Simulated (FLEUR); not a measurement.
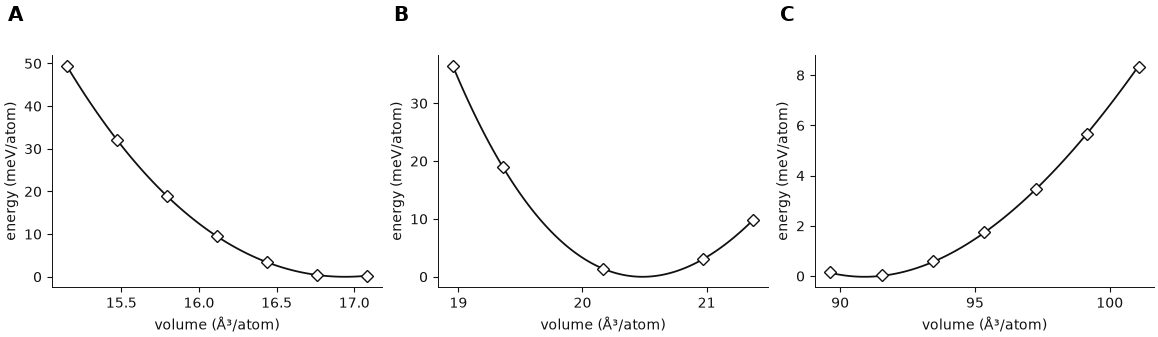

Each panel shows the energy against volume for one of these solids: Al, Im-3m (No. 229); Rb, I4/mmm (No. 139); Si, Fd-3m (No. 227).

Method: all-electron LAPW DFT, no spin polarisation; energies at scaled volumes of the given cell, shape and fractions fixed, counted from the fit's minimum, third-order Birch-Murnaghan fit (FLEUR MaX-R8.1 (later development tree)). Level: PBE.

Q: Which panel belongs to which solid?

A: A is Al (energy from 0.25 meV/atom to 49.43 meV/atom, V0 16.94 Å³/atom, B0 69.5 GPa); B is Si (energy from 1.40 meV/atom to 36.45 meV/atom, V0 20.48 Å³/atom, B0 88.2 GPa); C is Rb (energy from 0.04 meV/atom to 8.31 meV/atom, V0 90.91 Å³/atom, B0 2.8 GPa).

For Rb, limits of the calculation: the atomic fractions, and in a volume scan the shape, are frozen while scaling, which makes layered, chain and framework solids too stiff.

For Si, limits of the calculation: small basis for a fit.
